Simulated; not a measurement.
System: TiRh₃, space group Pm-3m (No. 221).

Structure:
```xyz
4
Lattice="3.7729 0.0000 0.0000 0.0000 3.7729 0.0000 0.0000 0.0000 3.7729" Properties=species:S:1:pos:R:3 pbc="T T T"
Ti    0.0000    0.0000    0.0000
Rh    0.0000    1.8864    1.8864
Rh    1.8864    0.0000    1.8864
Rh    1.8864    1.8864    0.0000
```

How it was computed, with an electronic-structure code: elastic stress-strain coefficients at zero temperature from small strains of the given cell, Voigt order xx yy zz yz xz xy, Cartesian axes of the cell vectors; plane waves with PAW datasets, Γ-centred k mesh. Level: LDA, no spin polarisation.

wave cutoff 420 eV; k mesh 12×12×12; occupations Fermi–Dirac; smearing width 0.15 eV; ions relaxed; strain amplitude 0.005.

Describe the result: the sound velocities against the direction of travel in the xy, xz and yz planes, from the elastic constants and the density.

Along x the longitudinal wave runs at 6.04 km/s and the transverse ones at 4.20 and 4.20 km/s, the same along y and z; along x + y they run at 6.75, 4.20 and 2.94 km/s (density 11 g/cm³). Over all directions E runs from 256 to 472 GPa, a ratio of 1.84. E is 256 GPa along x, y and z alike, and 472 GPa along the body diagonal x + y + z. The Hill averages are K = 276 GPa and G = 146 GPa, Poisson's ratio 0.28; K/G = 1.89.

Stiffness matrix C (GPa), Voigt order:
```json
{"": "xx", "xx": "402.8", "yy": "212.3", "zz": "212.3", "yz": "0.0", "xz": "0.0", "xy": "0.0"}
{"": "yy", "xx": "212.3", "yy": "402.8", "zz": "212.3", "yz": "0.0", "xz": "0.0", "xy": "0.0"}
{"": "zz", "xx": "212.3", "yy": "212.3", "zz": "402.8", "yz": "0.0", "xz": "0.0", "xy": "0.0"}
{"": "yz", "xx": "0.0", "yy": "0.0", "zz": "0.0", "yz": "194.4", "xz": "0.0", "xy": "0.0"}
{"": "xz", "xx": "0.0", "yy": "0.0", "zz": "0.0", "yz": "0.0", "xz": "194.4", "xy": "0.0"}
{"": "xy", "xx": "0.0", "yy": "0.0", "zz": "0.0", "yz": "0.0", "xz": "0.0", "xy": "194.4"}
```

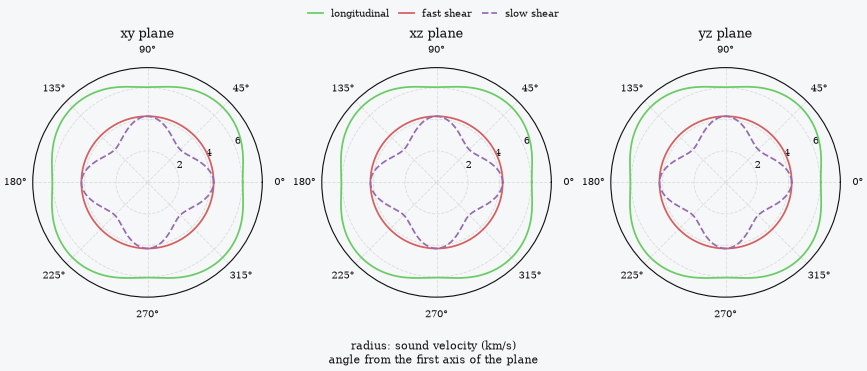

Note: metal sensitive to the k mesh.

The LDA elastic-constant run behind this (4 atoms in its input) took 2.2 min of wall time on one thread of Arm Neoverse V1, with a peak memory of 0.75 GiB. Launch command: `dft run input.yaml --threads 1 --pin off --max-ram 3072MiB --backend cpu --events-out ev --progress --plain --runs-dir out`. The host was shared, so the time is rough. The program was a development build.
